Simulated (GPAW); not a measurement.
Input of the run:

```python
from ase import Atoms
from ase.dft.bandgap import bandgap
from ase.io import write
from ase.units import GPa
from gpaw import GPAW, PW, setup_paths

setup_paths.insert(0, '.')

atoms = Atoms(['Si', 'Si', 'Si', 'Si', 'C', 'C', 'C', 'C'],
              cell=[[3.0756941497, 0.0, 0.0],
                    [-1.5378470748, 2.6636292679, 0.0],
                    [0.0, 0.0, 10.07064648]],
              scaled_positions=[[0.0, 0.0, 0.18789438],
                                [0.0, 0.0, 0.68789438],
                                [0.3333333333, 0.6666666667, 0.43784198],
                                [0.6666666667, 0.3333333333, 0.93784198],
                                [0.0, 0.0, 0.00046005],
                                [0.0, 0.0, 0.50046005],
                                [0.3333333333, 0.6666666667, 0.24980259],
                                [0.6666666667, 0.3333333333, 0.74980259]],
              pbc=True)

calc = GPAW(mode=PW(800),
            xc='GGA_X_PW91+GGA_C_PW91',
            kpts={'size': (6, 6, 2), 'gamma': True},
            occupations={'name': 'fermi-dirac', 'width': 0.05},
            nbands=32,
            convergence={'density': 1e-05, 'energy': 1e-05},
            maxiter=150,
            txt='gpaw.txt')
atoms.calc = calc
energy = atoms.get_potential_energy()
forces = atoms.get_forces()
stress = atoms.get_stress()
calc.write('gs.gpw')
write('result.traj', atoms)
print(f'Energy: {energy:.6f} eV')
print('Forces (eV/A):')
print(forces.round(4))
print('Stress (GPa):', (stress / GPa).round(3))
print('Fermi level:', round(calc.get_fermi_level(), 4), 'eV')
print(f'Gap: {bandgap(calc)[0]:.4f} eV, direct: {bandgap(calc, direct=True)[0]:.4f} eV')

path = atoms.cell.bandpath('GMKGALHA,LM,KH', npoints=60, eps=1e-4)
bs_calc = calc.fixed_density(kpts=path, symmetry='off', nbands=50,
                             convergence={'bands': 'CBM+6.0', 'eigenstates': 1e-6}, txt='bands.txt')
bs = bs_calc.band_structure()
bs.write('bs.json')
print(f'Gap on the path: {bandgap(bs_calc)[0]:.4f} eV')
```

System: SiC, space group P6_3mc (No. 186), 8 atoms in the cell.

Level of theory: PW91, PAW data sets generated in the run's folder for this functional, no spin polarisation, no spin-orbit coupling, 6×6×2 k mesh, 800 eV cutoff; code GPAW 26.7.0.

What does the calculation give for the electronic structure? The path is Γ–M–K–Γ–A–L–H–A|L–M|K–H.

A semiconductor. The gap along this path is 2.25 eV and indirect, from the valence-band top at Γ to the conduction-band bottom at M; the smallest direct gap is 3.37 eV, at M. Two bands meet at the valence-band top at Γ: it is doubly degenerate (spin aside). The next level lies only 0.05 eV lower. The top valence band spans 2.4 eV and the lowest conduction band 3.5 eV. The direct gaps are 5.67 eV at K, 3.37 eV at M and 5.13 eV at Γ.

The k mesh is coarse. LDA, GGA and most meta-GGA functionals understate gaps. The cell is at 5 GPa in this functional. The cell is a database's computed one.

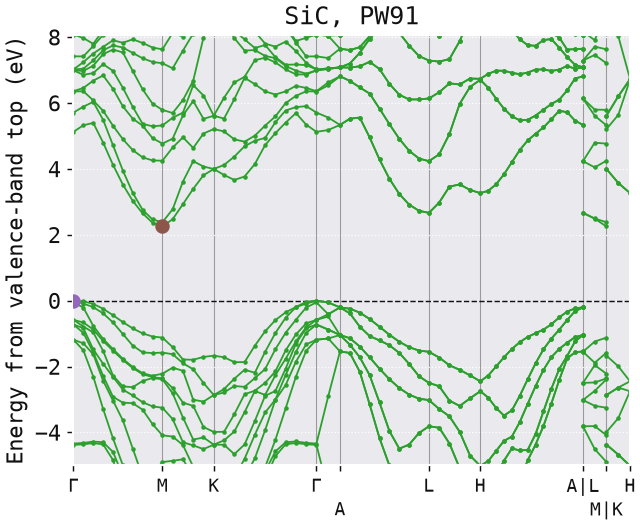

Band structure. Energies are counted from the top of the valence band.

Time and hardware: the PW91 band structure behind this (8 atoms in its input) took 2.7 min (wall time) on one thread of Arm Neoverse V2. The host was shared with other jobs.
